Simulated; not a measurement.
Geometry relaxation, with input and output: BaTiO₃ (part 1 of 2)

- system: BaTiO₃ (R3m, 5 atoms in the cell)
- method: DFT PBE, scalar-relativistic, plane waves, PAW, no spin polarisation

The structure derives from an entry of the Crystallography Open Database. Figures and captions count atoms from 1; the log counts them from 0 in places.

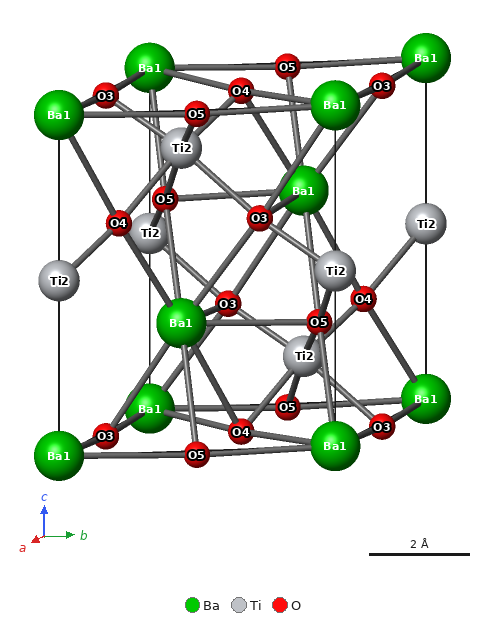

Figure 1. The starting structure (ball-and-stick view of the cell 3 times as large as that of the calculation, set on its symmetry axes, seen slightly off an axis; atoms are numbered from 1 in the order of the input). An atom can appear more than once, as a periodic image.

**Results in brief**

```tsv
quantity	value
outcome	converged
space group (tolerance 0.01 Å)	R3m (160)
electrons treated	40
free energy	−10159.6324 eV
Fermi energy	10.951 eV
gap on the k-point mesh	2.63 eV
pressure	0.01 GPa
final volume	66.91 Å³
largest force (length of the vector) at the end	0.002 eV/Å
final cell	a = 4.060 Å, b = 4.060 Å, c = 4.060 Å, α = 89.70°, β = 89.70°, γ = 89.70°
hardware	2 threads of Arm Neoverse V1, 24 GiB of memory available, shared host
wall time	36 s (CPU time 71 s)
peak memory	0.41 GiB
```

**The input**
```yaml
crystal:
  lattice:
    - [2.8276681575, 1.6325549719, 2.317731608]
    - [-2.8276681575, 1.6325549719, 2.317731608]
    - [0.0, -3.2651099438, 2.317731608]
  atoms:
    - { symbol: Ba, position: [0.0, 0.0, 0.0] }
    - { symbol: Ti, position: [0.514, 0.514, 0.514] }
    - { symbol: O, position: [0.4916, 0.4916, 0.9815] }
    - { symbol: O, position: [0.4916, 0.9815, 0.4916] }
    - { symbol: O, position: [0.9815, 0.4916, 0.4916] }
basis:
  ecutwfc: 420
kpoints:
  mp_grid: { grid: [6, 6, 6] }
hamiltonian:
  xc: pbe
scf:
  occupations: { method: gaussian, width: 0.02 }
output:
  forces: true
  stress: true
  eigenvalues: true
  write_density: true
  write_potential: true
  elf: true
  volumetric_format: npy
relax:
  adjacent_minimum: "off"
  f_tol: 0.005
  max_steps: 80
  cell: { stress_tol: 0.05 }
```

Launch command:
```bash
dft run input.yaml --threads 2 --pin off --max-ram 5120MiB --backend cpu --events-out ev --progress --plain --runs-dir out
```

**The program's output**
```
Engine: dft, aarch64-unknown-linux-gnu
Pseudopotentials: kind: paw
Pseudopotential: Ba, paw, valence charge 10, recommended cutoff 420 eV (normal), Ba.paw
Pseudopotential: Ti, paw, valence charge 12, recommended cutoff 420 eV (normal), Ti.paw
Pseudopotential: O, paw, valence charge 6, recommended cutoff 420 eV (normal), O.paw
Functional definition: PBE
  parameter kappa = 0.804
  parameter beta = 0.06672455060314922
  exchange = pbe_x(kappa = kappa, mu = beta*pi^2/3)
  correlation = pbe_c(beta = beta)
Crystal: 5 atoms, lattice volume = 64.196 Å³
Basis set: ecut = 420 eV, 1237 PW (Γ), exchange–correlation on 54×54×54 points (8 copies of the dense FFT grid, shifted against one another)
Bands: 25, of which v1, the nominal top of the filled ones, is band 20 counted from 1 (19 counted from 0)
Symmetry: 6 space group operations
Space group: R3m (ITA 160), of the structure as read, at distance tolerance 4.0e-5 Å
k-points: 32 of 216 (time reversal used)
Non-local potential: Ba, projectors of the file, l = 0: 3, l = 1: 2, l = 2: 2, l = 3: 2
Non-local potential: Ti, projectors of the file, l = 0: 3, l = 1: 2, l = 2: 3, l = 3: 1
Non-local potential: O, projectors of the file, l = 0: 2, l = 1: 2, l = 2: 1
PAW form: soft (Blöchl's): semilocal exchange-correlation on the pseudo side does not see the compensation charge
PAW one-centre angular grid: Ba, 194 points (default); XC on 64 Gauss nodes
PAW one-centre angular grid: Ti, 590 points (default); XC on 64 Gauss nodes
PAW one-centre angular grid: O, 110 points (default); XC on 64 Gauss nodes
Initial density: superposition of atomic densities (neutral atoms: chi_scale 0, normalization atom), corrected by the library's trained network
Initial wavefunctions: pseudopotential atomic-orbital guess
Functional: x = pbe(κ = 0.804, μ = 0.2195149727645171), c = pbe(β = 0.06672455060314922)
SCF iter   1: F=—  HF=-10159.591821 eV  |F-HF|=—  |Δ(HF+E_count)|=         —  Δρ=1.54e-3  dr2=9.14e-4  ethr=1.77e-3  ⟨swp⟩=6.6  Hψ=4080  notcnv=0
preconditioner: auto → Resta (q_TF=auto, 2.521 Å⁻¹)  ε∞=5.7  [insulator: Δε(μ)=2.390 eV  Ē_g=12.137 eV  σ=0.020 eV  W_gap=1.00  n_scr=18 (ndim 8)  ℏωp=26.2 eV  f_vac=0.000  D(μ)=0.00/eV (n_scr^D=0)  ε∞_Penn≈5.7]
SCF iter   2: F=—  HF=-10159.592200 eV  |F-HF|=—  |Δ(HF+E_count)|=   3.78e-4  Δρ=7.71e-4  dr2=2.42e-4  ethr=2.29e-6  ⟨swp⟩=2.1  Hψ=1717  notcnv=0  defer=6
SCF iter   3: F=—  HF=-10159.592369 eV  |F-HF|=—  |Δ(HF+E_count)|=   1.69e-4  Δρ=1.09e-4  dr2=1.26e-5  ethr=6.06e-7  ⟨swp⟩=2.7  Hψ=1160  notcnv=0  defer=9
SCF iter   4: F=—  HF=-10159.591749 eV  |F-HF|=—  |Δ(HF+E_count)|=   6.20e-4  Δρ=5.52e-5  dr2=2.55e-6  ethr=3.16e-8  ⟨swp⟩=2.0  Hψ=1397  notcnv=0  defer=9
iter 5 did not close the SCF: its close was put off for the readings that it lacked (scf_convergence_deferred on its scf_iter line)
SCF iter   5: F=-10159.591749 eV  HF=-10159.591749 eV  |F-HF|=4.43e-8  |Δ(HF+E_count)|=   1.76e-7  Δρ=1.66e-5  dr2=8.98e-8  ethr=6.37e-9  ⟨swp⟩=2.8  Hψ=1358  notcnv=0  defer=9
SCF iter   6: F=-10159.591749 eV  HF=-10159.591749 eV  |F-HF|=1.61e-9  |Δ(HF+E_count)|=   7.43e-8  Δρ=2.93e-6  dr2=2.66e-9  ethr=2.25e-10  ⟨swp⟩=10.3  Hψ=6066  notcnv=0
SCF 1 converged in 6 iterations: F = -10159.591749 eV  dr2 = 2.66e-9
  greatest PAW one-centre occupation: 0.999 electrons in one spin orbital (limit 2), on the Ti atom at site 1 (counted from 0), in its partial waves of l = 0
relax step   1: F+E_penalty+E_count = -10159.59174864 eV  Δ(F+E_penalty+E_count) = +0.000e0 eV  max|allowed force component| = 1.808e-1 eV/Å  Δτ_max = 0.0000 Å  P = +5.010 GPa  Ω = 64.196 Å³  (6 SCF iters, dr2 threshold 1.00e-7 eV, accepted)
Crystal: 5 atoms, lattice volume = 66.347 Å³
Basis set: ecut = 420 eV, 1309 PW (Γ), exchange–correlation on 54×54×54 points (8 copies of the dense FFT grid, shifted against one another)
Initial density: handed on by an earlier stage of this run
Initial wavefunctions: those handed on with the density
iter 1 solved again at ethr=4.15e-5 eV; its pass at ethr=3.10e-3 eV (dr2=1.66e-2 eV) is discarded
SCF iter   1: F=—  HF=-10159.617809 eV  |F-HF|=—  |Δ(HF+E_count)|=         —  Δρ=4.77e-3  dr2=1.70e-2  ethr=4.15e-5  ⟨swp⟩=1.1  Hψ=4410  notcnv=0
preconditioner: auto → Resta (q_TF=auto, 2.508 Å⁻¹)  ε∞=5.7  [insulator: Δε(μ)=2.323 eV  Ē_g=11.933 eV  σ=0.020 eV  W_gap=1.00  n_scr=18 (ndim 8)  ℏωp=25.8 eV  f_vac=0.000  D(μ)=0.00/eV (n_scr^D=0)  ε∞_Penn≈5.7]
SCF iter   2: F=—  HF=-10159.614524 eV  |F-HF|=—  |Δ(HF+E_count)|=   3.29e-3  Δρ=2.04e-3  dr2=4.23e-3  ethr=4.15e-5  ⟨swp⟩=2.9  Hψ=1379  notcnv=0
SCF iter   3: F=—  HF=-10159.613529 eV  |F-HF|=—  |Δ(HF+E_count)|=   9.95e-4  Δρ=5.88e-4  dr2=3.41e-4  ethr=1.06e-5  ⟨swp⟩=2.0  Hψ=1344  notcnv=0
SCF iter   4: F=—  HF=-10159.612787 eV  |F-HF|=—  |Δ(HF+E_count)|=   7.42e-4  Δρ=1.38e-4  dr2=1.08e-5  ethr=8.53e-7  ⟨swp⟩=2.0  Hψ=1421  notcnv=0
iter 5 did not close the SCF: its close was put off for the readings that it lacked (scf_convergence_deferred on its scf_iter line)
SCF iter   5: F=-10159.612793 eV  HF=-10159.612793 eV  |F-HF|=3.07e-7  |Δ(HF+E_count)|=   6.07e-6  Δρ=2.57e-5  dr2=2.45e-7  ethr=2.71e-8  ⟨swp⟩=2.1  Hψ=1282  notcnv=0
SCF iter   6: F=-10159.612794 eV  HF=-10159.612794 eV  |F-HF|=4.89e-9  |Δ(HF+E_count)|=   3.43e-7  Δρ=5.90e-6  dr2=1.80e-8  ethr=6.13e-10  ⟨swp⟩=7.8  Hψ=5810  notcnv=0
SCF 2 converged in 6 iterations: F = -10159.612794 eV  dr2 = 1.80e-8
relax step   2: F+E_penalty+E_count = -10159.61279353 eV  Δ(F+E_penalty+E_count) = -2.104e-2 eV  max|allowed force component| = 3.950e-1 eV/Å  Δτ_max = 0.0447 Å  P = -0.326 GPa  Ω = 66.347 Å³  energy of the carried Pulay correction = -7.207e-3 eV  (6 SCF iters, dr2 threshold 5.00e-7 eV, accepted)
Crystal: 5 atoms, lattice volume = 66.393 Å³
iter 1 solved again at ethr=1.79e-5 eV; its pass at ethr=3.10e-3 eV (dr2=7.18e-3 eV) is discarded
SCF iter   1: F=—  HF=-10159.619120 eV  |F-HF|=—  |Δ(HF+E_count)|=         —  Δρ=3.07e-3  dr2=7.82e-3  ethr=1.79e-5  ⟨swp⟩=2.0  Hψ=3841  notcnv=0
preconditioner: auto → Resta (q_TF=auto, 2.507 Å⁻¹)  ε∞=5.7  [insulator: Δε(μ)=2.407 eV  Ē_g=11.947 eV  σ=0.020 eV  W_gap=1.00  n_scr=18 (ndim 8)  ℏωp=25.8 eV  f_vac=0.000  D(μ)=0.00/eV (n_scr^D=0)  ε∞_Penn≈5.7]
SCF iter   2: F=—  HF=-10159.617320 eV  |F-HF|=—  |Δ(HF+E_count)|=   1.80e-3  Δρ=1.61e-3  dr2=2.35e-3  ethr=1.79e-5  ⟨swp⟩=2.8  Hψ=1261  notcnv=0
SCF iter   3: F=—  HF=-10159.616586 eV  |F-HF|=—  |Δ(HF+E_count)|=   7.34e-4  Δρ=2.17e-4  dr2=3.67e-5  ethr=5.88e-6  ⟨swp⟩=2.0  Hψ=1222  notcnv=0
SCF iter   4: F=—  HF=-10159.616050 eV  |F-HF|=—  |Δ(HF+E_count)|=   5.36e-4  Δρ=6.01e-5  dr2=1.77e-6  ethr=9.18e-8  ⟨swp⟩=2.0  Hψ=1391  notcnv=0
iter 5 did not close the SCF: its close was put off for the readings that it lacked (scf_convergence_deferred on its scf_iter line)
SCF iter   5: F=-10159.616051 eV  HF=-10159.616051 eV  |F-HF|=8.64e-8  |Δ(HF+E_count)|=   7.71e-7  Δρ=1.41e-5  dr2=8.11e-8  ethr=4.42e-9  ⟨swp⟩=2.1  Hψ=1373  notcnv=0
SCF iter   6: F=-10159.616051 eV  HF=-10159.616051 eV  |F-HF|=1.14e-9  |Δ(HF+E_count)|=   1.07e-7  Δρ=3.25e-6  dr2=4.16e-9  ethr=2.03e-10  ⟨swp⟩=7.4  Hψ=5664  notcnv=0
SCF 3 converged in 6 iterations: F = -10159.616051 eV  dr2 = 4.16e-9
relax step   3: F+E_penalty+E_count = -10159.61605102 eV  Δ(F+E_penalty+E_count) = -3.257e-3 eV  max|allowed force component| = 1.905e-1 eV/Å  Δτ_max = 0.0338 Å  P = -0.624 GPa  Ω = 66.393 Å³  energy of the carried Pulay correction = -7.357e-3 eV  (6 SCF iters, dr2 threshold 5.00e-7 eV, accepted)
Crystal: 5 atoms, lattice volume = 66.282 Å³
iter 1 solved again at ethr=1.44e-6 eV; its pass at ethr=3.10e-3 eV (dr2=5.76e-4 eV) is discarded
SCF iter   1: F=—  HF=-10159.619851 eV  |F-HF|=—  |Δ(HF+E_count)|=         —  Δρ=9.77e-4  dr2=6.26e-4  ethr=1.44e-6  ⟨swp⟩=2.0  Hψ=3779  notcnv=0
preconditioner: auto → Resta (q_TF=auto, 2.508 Å⁻¹)  ε∞=5.6  [insulator: Δε(μ)=2.418 eV  Ē_g=11.977 eV  σ=0.020 eV  W_gap=1.00  n_scr=18 (ndim 8)  ℏωp=25.8 eV  f_vac=0.000  D(μ)=0.00/eV (n_scr^D=0)  ε∞_Penn≈5.6]
SCF iter   2: F=—  HF=-10159.619722 eV  |F-HF|=—  |Δ(HF+E_count)|=   1.30e-4  Δρ=5.10e-4  dr2=1.87e-4  ethr=1.44e-6  ⟨swp⟩=2.3  Hψ=1192  notcnv=0
SCF iter   3: F=—  HF=-10159.619072 eV  |F-HF|=—  |Δ(HF+E_count)|=   6.49e-4  Δρ=8.71e-5  dr2=5.94e-6  ethr=4.68e-7  ⟨swp⟩=2.0  Hψ=1182  notcnv=0
SCF iter   4: F=—  HF=-10159.619072 eV  |F-HF|=—  |Δ(HF+E_count)|=   4.73e-7  Δρ=3.20e-5  dr2=5.63e-7  ethr=1.49e-8  ⟨swp⟩=2.0  Hψ=1436  notcnv=0
iter 5 did not close the SCF: its close was put off for the readings that it lacked (scf_convergence_deferred on its scf_iter line)
SCF iter   5: F=-10159.619072 eV  HF=-10159.619072 eV  |F-HF|=6.75e-9  |Δ(HF+E_count)|=   1.54e-7  Δρ=7.32e-6  dr2=2.48e-8  ethr=1.41e-9  ⟨swp⟩=2.6  Hψ=1398  notcnv=0
SCF iter   6: F=-10159.619072 eV  HF=-10159.619072 eV  |F-HF|=1.43e-9  |Δ(HF+E_count)|=   1.38e-8  Δρ=2.05e-6  dr2=1.97e-9  ethr=6.19e-11  ⟨swp⟩=6.6  Hψ=5403  notcnv=0
SCF 4 converged in 6 iterations: F = -10159.619072 eV  dr2 = 1.97e-9
relax step   4: F+E_penalty+E_count = -10159.61907201 eV  Δ(F+E_penalty+E_count) = -3.021e-3 eV  max|allowed force component| = 1.825e-1 eV/Å  Δτ_max = 0.0100 Å  P = -0.166 GPa  Ω = 66.282 Å³  energy of the carried Pulay correction = -6.991e-3 eV  (6 SCF iters, dr2 threshold 5.00e-7 eV, accepted)
Crystal: 5 atoms, lattice volume = 66.613 Å³
Basis set: ecut = 420 eV, 1321 PW (Γ), exchange–correlation on 54×54×54 points (8 copies of the dense FFT grid, shifted against one another)
iter 1 solved again at ethr=2.05e-5 eV; its pass at ethr=3.10e-3 eV (dr2=8.21e-3 eV) is discarded
SCF iter   1: F=—  HF=-10159.623844 eV  |F-HF|=—  |Δ(HF+E_count)|=         —  Δρ=3.44e-3  dr2=8.52e-3  ethr=2.05e-5  ⟨swp⟩=1.4  Hψ=3590  notcnv=0
preconditioner: auto → Resta (q_TF=auto, 2.506 Å⁻¹)  ε∞=5.6  [insulator: Δε(μ)=2.549 eV  Ē_g=11.996 eV  σ=0.020 eV  W_gap=1.00  n_scr=18 (ndim 8)  ℏωp=25.7 eV  f_vac=0.000  D(μ)=0.00/eV (n_scr^D=0)  ε∞_Penn≈5.6]
SCF iter   2: F=—  HF=-10159.622599 eV  |F-HF|=—  |Δ(HF+E_count)|=   1.25e-3  Δρ=1.90e-3  dr2=2.83e-3  ethr=2.05e-5  ⟨swp⟩=2.0  Hψ=960  notcnv=0
SCF iter   3: F=—  HF=-10159.622042 eV  |F-HF|=—  |Δ(HF+E_count)|=   5.57e-4  Δρ=1.79e-4  dr2=2.07e-5  ethr=7.07e-6  ⟨swp⟩=2.8  Hψ=1495  notcnv=0
SCF iter   4: F=—  HF=-10159.621524 eV  |F-HF|=—  |Δ(HF+E_count)|=   5.18e-4  Δρ=8.17e-5  dr2=3.67e-6  ethr=5.18e-8  ⟨swp⟩=2.0  Hψ=1440  notcnv=0
iter 5 did not close the SCF: its close was put off for the readings that it lacked (scf_convergence_deferred on its scf_iter line)
SCF iter   5: F=-10159.621524 eV  HF=-10159.621524 eV  |F-HF|=8.13e-9  |Δ(HF+E_count)|=   3.25e-7  Δρ=1.64e-5  dr2=1.90e-7  ethr=9.18e-9  ⟨swp⟩=2.4  Hψ=1296  notcnv=0
SCF iter   6: F=-10159.621524 eV  HF=-10159.621524 eV  |F-HF|=4.75e-10  |Δ(HF+E_count)|=   5.05e-8  Δρ=4.36e-6  dr2=1.07e-8  ethr=4.75e-10  ⟨swp⟩=7.6  Hψ=5694  notcnv=0
SCF 5 converged in 6 iterations: F = -10159.621524 eV  dr2 = 1.07e-8
relax step   5: F+E_penalty+E_count = -10159.62152421 eV  Δ(F+E_penalty+E_count) = -2.452e-3 eV  max|allowed force component| = 3.030e-2 eV/Å  Δτ_max = 0.0205 Å  P = +0.145 GPa  Ω = 66.613 Å³  energy of the carried Pulay correction = -8.082e-3 eV  (6 SCF iters, dr2 threshold 5.00e-7 eV, accepted)
Crystal: 5 atoms, lattice volume = 66.685 Å³
Basis set: ecut = 420 eV, 1333 PW (Γ), exchange–correlation on 54×54×54 points (8 copies of the dense FFT grid, shifted against one another)
iter 1 solved again at ethr=3.14e-7 eV; its pass at ethr=3.10e-3 eV (dr2=1.26e-4 eV) is discarded
SCF iter   1: F=—  HF=-10159.622235 eV  |F-HF|=—  |Δ(HF+E_count)|=         —  Δρ=4.19e-4  dr2=1.50e-4  ethr=3.14e-7  ⟨swp⟩=2.3  Hψ=4198  notcnv=0
preconditioner: auto → Resta (q_TF=auto, 2.506 Å⁻¹)  ε∞=5.6  [insulator: Δε(μ)=2.609 eV  Ē_g=12.049 eV  σ=0.020 eV  W_gap=1.00  n_scr=18 (ndim 8)  ℏωp=25.7 eV  f_vac=0.000  D(μ)=0.00/eV (n_scr^D=0)  ε∞_Penn≈5.6]
SCF iter   2: F=—  HF=-10159.621694 eV  |F-HF|=—  |Δ(HF+E_count)|=   5.41e-4  Δρ=2.36e-4  dr2=5.30e-5  ethr=3.14e-7  ⟨swp⟩=2.1  Hψ=1323  notcnv=0
iter 3 did not close the SCF: its close was put off for the readings that it lacked (scf_convergence_deferred on its scf_iter line)
SCF iter   3: F=-10159.621683 eV  HF=-10159.621683 eV  |F-HF|=4.07e-8  |Δ(HF+E_count)|=   1.08e-5  Δρ=2.91e-5  dr2=4.67e-7  ethr=1.33e-7  ⟨swp⟩=2.8  Hψ=1272  notcnv=0
iter 4 did not close the SCF: its close was put off for the readings that it lacked (scf_convergence_deferred on its scf_iter line)
SCF iter   4: F=-10159.621683 eV  HF=-10159.621683 eV  |F-HF|=1.28e-8  |Δ(HF+E_count)|=   3.78e-8  Δρ=1.21e-5  dr2=7.01e-8  ethr=1.17e-9  ⟨swp⟩=2.0  Hψ=1432  notcnv=0
iter 5 did not close the SCF: its close was put off for the readings that it lacked (scf_convergence_deferred on its scf_iter line)
SCF iter   5: F=-10159.621683 eV  HF=-10159.621683 eV  |F-HF|=1.23e-9  |Δ(HF+E_count)|=   2.25e-8  Δρ=3.55e-6  dr2=6.52e-9  ethr=1.75e-10  ⟨swp⟩=2.4  Hψ=1273  notcnv=0
SCF iter   6: F=-10159.621683 eV  HF=-10159.621683 eV  |F-HF|=1.66e-10  |Δ(HF+E_count)|=   1.30e-9  Δρ=7.01e-7  dr2=2.13e-10  ethr=1.63e-11  ⟨swp⟩=6.4  Hψ=5039  notcnv=0
SCF 6 converged in 6 iterations: F = -10159.621683 eV  dr2 = 2.13e-10
relax step   6: F+E_penalty+E_count = -10159.62168277 eV  Δ(F+E_penalty+E_count) = -1.586e-4 eV  max|allowed force component| = 9.862e-3 eV/Å  Δτ_max = 0.0023 Å  P = +0.098 GPa  Ω = 66.685 Å³  energy of the carried Pulay correction = -8.319e-3 eV  (6 SCF iters, dr2 threshold 5.00e-7 eV, accepted)
Crystal: 5 atoms, lattice volume = 66.721 Å³
iter 1 solved again at ethr=3.00e-8 eV; its pass at ethr=3.10e-3 eV (dr2=1.20e-5 eV) is discarded
SCF iter   1: F=—  HF=-10159.622140 eV  |F-HF|=—  |Δ(HF+E_count)|=         —  Δρ=1.17e-4  dr2=1.29e-5  ethr=3.00e-8  ⟨swp⟩=2.0  Hψ=4101  notcnv=0
preconditioner: auto → Resta (q_TF=auto, 2.505 Å⁻¹)  ε∞=5.6  [insulator: Δε(μ)=2.610 eV  Ē_g=12.052 eV  σ=0.020 eV  W_gap=1.00  n_scr=18 (ndim 8)  ℏωp=25.7 eV  f_vac=0.000  D(μ)=0.00/eV (n_scr^D=0)  ε∞_Penn≈5.6]
SCF iter   2: F=—  HF=-10159.621614 eV  |F-HF|=—  |Δ(HF+E_count)|=   5.27e-4  Δρ=6.77e-5  dr2=5.01e-6  ethr=3.00e-8  ⟨swp⟩=2.0  Hψ=1380  notcnv=0
SCF iter   3: F=—  HF=-10159.621612 eV  |F-HF|=—  |Δ(HF+E_count)|=   1.33e-6  Δρ=1.55e-5  dr2=1.01e-7  ethr=1.25e-8  ⟨swp⟩=2.0  Hψ=1139  notcnv=0
iter 4 did not close the SCF: its close was put off for the readings that it lacked (scf_convergence_deferred on its scf_iter line)
SCF iter   4: F=-10159.621612 eV  HF=-10159.621612 eV  |F-HF|=5.83e-9  |Δ(HF+E_count)|=   1.24e-8  Δρ=6.79e-6  dr2=1.84e-8  ethr=2.53e-10  ⟨swp⟩=2.5  Hψ=1383  notcnv=0
iter 5 did not close the SCF: its close was put off for the readings that it lacked (scf_convergence_deferred on its scf_iter line)
SCF iter   5: F=-10159.621612 eV  HF=-10159.621612 eV  |F-HF|=5.64e-11  |Δ(HF+E_count)|=   1.09e-8  Δρ=9.39e-7  dr2=5.01e-10  ethr=4.60e-11  ⟨swp⟩=2.2  Hψ=1276  notcnv=0
SCF iter   6: F=-10159.621612 eV  HF=-10159.621612 eV  |F-HF|=3.27e-11  |Δ(HF+E_count)|=  1.44e-10  Δρ=3.95e-7  dr2=9.11e-11  ethr=1.25e-12  ⟨swp⟩=5.9  Hψ=4823  notcnv=0
SCF 7 converged in 6 iterations: F = -10159.621612 eV  dr2 = 9.11e-11
relax step   7: F+E_penalty+E_count = -10159.62161242 eV  Δ(F+E_penalty+E_count) = +7.035e-5 eV  max|allowed force component| = 1.505e-3 eV/Å  Δτ_max = 0.0016 Å  P = +0.011 GPa  Ω = 66.721 Å³  energy of the carried Pulay correction = -8.436e-3 eV  (6 SCF iters, dr2 threshold 5.31e-8 eV, accepted)
Basis set: ecut = 420 eV, 1333 PW (Γ), exchange–correlation on 60×60×60 points (8 copies of the dense FFT grid, shifted against one another)
Initial wavefunctions: pseudopotential atomic-orbital guess (no wavefunctions were taken with the density)
iter 1 solved again at ethr=5.30e-8 eV; its pass at ethr=3.10e-3 eV (dr2=2.12e-5 eV) is discarded
SCF iter   1: F=—  HF=-10159.631727 eV  |F-HF|=—  |Δ(HF+E_count)|=         —  Δρ=4.17e-4  dr2=1.45e-5  ethr=5.30e-8  ⟨swp⟩=3.0  Hψ=6517  notcnv=0
preconditioner: auto → Resta (q_TF=auto, 2.505 Å⁻¹)  ε∞=5.6  [insulator: Δε(μ)=2.612 eV  Ē_g=12.053 eV  σ=0.020 eV  W_gap=1.00  n_scr=18 (ndim 8)  ℏωp=25.7 eV  f_vac=0.000  D(μ)=0.00/eV (n_scr^D=0)  ε∞_Penn≈5.6]
SCF iter   2: F=—  HF=-10159.632176 eV  |F-HF|=—  |Δ(HF+E_count)|=   4.49e-4  Δρ=1.99e-4  dr2=2.61e-6  ethr=3.61e-8  ⟨swp⟩=2.0  Hψ=1290  notcnv=0
SCF iter   3: F=—  HF=-10159.632257 eV  |F-HF|=—  |Δ(HF+E_count)|=   8.18e-5  Δρ=4.74e-5  dr2=1.79e-7  ethr=6.53e-9  ⟨swp⟩=2.0  Hψ=1275  notcnv=0
SCF iter   4: F=—  HF=-10159.632261 eV  |F-HF|=—  |Δ(HF+E_count)|=   3.78e-6  Δρ=2.26e-6  dr2=2.53e-9  ethr=4.47e-10  ⟨swp⟩=2.0  Hψ=1346  notcnv=0
SCF iter   5: F=—  HF=-10159.632261 eV  |F-HF|=—  |Δ(HF+E_count)|=   8.34e-9  Δρ=6.40e-7  dr2=3.47e-10  ethr=6.33e-12  ⟨swp⟩=2.7  Hψ=1385  notcnv=0
SCF iter   6: F=-10159.632261 eV  HF=-10159.632261 eV  |F-HF|=5.46e-12  |Δ(HF+E_count)|=  1.07e-10  Δρ=1.06e-7  dr2=8.83e-12  ethr=1.00e-12  ⟨swp⟩=6.6  Hψ=4033  notcnv=0
SCF 8 converged in 6 iterations: F = -10159.632261 eV  dr2 = 8.83e-12
```
